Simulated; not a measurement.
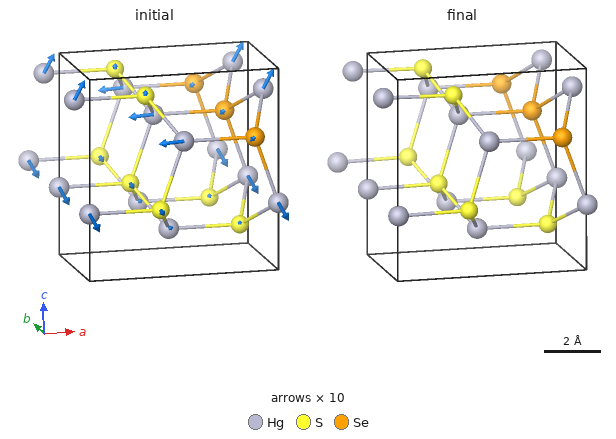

The structure of crystalline Hg4SeS3 (set up in Pm) before (left) and after (right) a relaxation, at one scale. The blue arrows give the displacements, 10 times their true length.

The picture is a ball-and-stick view of the cell of the calculation, reduced to other axes, repeated 1 × 2 × 1 with one cell outlined, seen slightly off an axis. Lengths and directions refer to the drawn axes.

Case: 1 of 4 S sites taken by Se, cell and atoms relaxed.

All numbers below come from DFT PBE, scalar-relativistic, plane waves, PAW.

The input:
```yaml
crystal:
  lattice:
    - [2.1427591664, 3.7113677445, 0.0]
    - [0.0, 0.0, 6.9988177572]
    - [6.4282774991, -3.7113677446, 0.0]
  atoms:
    - { symbol: Hg, position: [0.5, 0.4992880334, 0.1666666667] }
    - { symbol: Hg, position: [0.0, 0.4992880334, 0.6666666667] }
    - { symbol: Hg, position: [0.5, 0.9992880334, 0.8333333333] }
    - { symbol: Hg, position: [0.0, 0.9992880334, 0.3333333333] }
    - { symbol: S, position: [0.5, 0.8757119666, 0.1666666667] }
    - { symbol: Se, position: [0.0, 0.8757119666, 0.6666666667] }
    - { symbol: S, position: [0.5, 0.3757119666, 0.8333333333] }
    - { symbol: S, position: [0.0, 0.3757119666, 0.3333333333] }
basis:
  ecutwfc: 420
kpoints:
  mp_grid: { grid: [8, 6, 6] }
hamiltonian:
  xc: pbe
scf:
  occupations: { method: gaussian, width: 0.1 }
output:
  forces: true
  stress: true
  eigenvalues: true
relax:
  adjacent_minimum: "off"
  f_tol: 0.015
  max_steps: 60
  cell: { stress_tol: 0.15 }
```

Command:
```bash
dft run input.yaml --threads 1 --pin off --max-ram 2560MiB --backend cpu --events-out ev --progress --plain --runs-dir out
```

**Describe what moved and what it gained.**

The run was cut off at its time limit before it had confirmed the relaxation, so the last structure need not be the relaxed one. The energy falls by 58.1 meV per cell of the calculation in 2 geometry steps. Largest force component: 0.43 eV/Å at the start, 0.02 eV/Å at the end. Pressure: 0.14 GPa at the start and 0.00 GPa at the end. The largest move relative to the cell is that of Hg2, 0.094 Å along −a. By element the largest moves are Hg 0.094 Å, S 0.028 Å, Se 0.024 Å. The drawn cell changes at constant volume: a 6.999 → 6.998 Å (0.0 %), b 4.286 → 4.285 Å (0.0 %), c 7.423 → 7.422 Å (0.0 %). Some distances before and after: Hg2–Se6 2.635 → 2.710 Å, Hg4–Se6 2.621 → 2.692 Å, Hg3–Se6 2.621 → 2.682 Å, Hg3–S5 2.621 → 2.581 Å. Among the angles between lasting bonds that change: Hg3–Se6–Hg3 109.7° → 106.0°, Se6–Hg3–Se6 109.7° → 106.0°, S7–Hg2–S8 109.7° → 112.3°. The space group stays Pm (No. 6). Cost: 8 min on 1 thread of Intel(R) Xeon(R) Platinum 8259CL CPU @ 2.50GHz (Skylake/Cascade Lake) (shared host), peak memory 1.2 GiB.
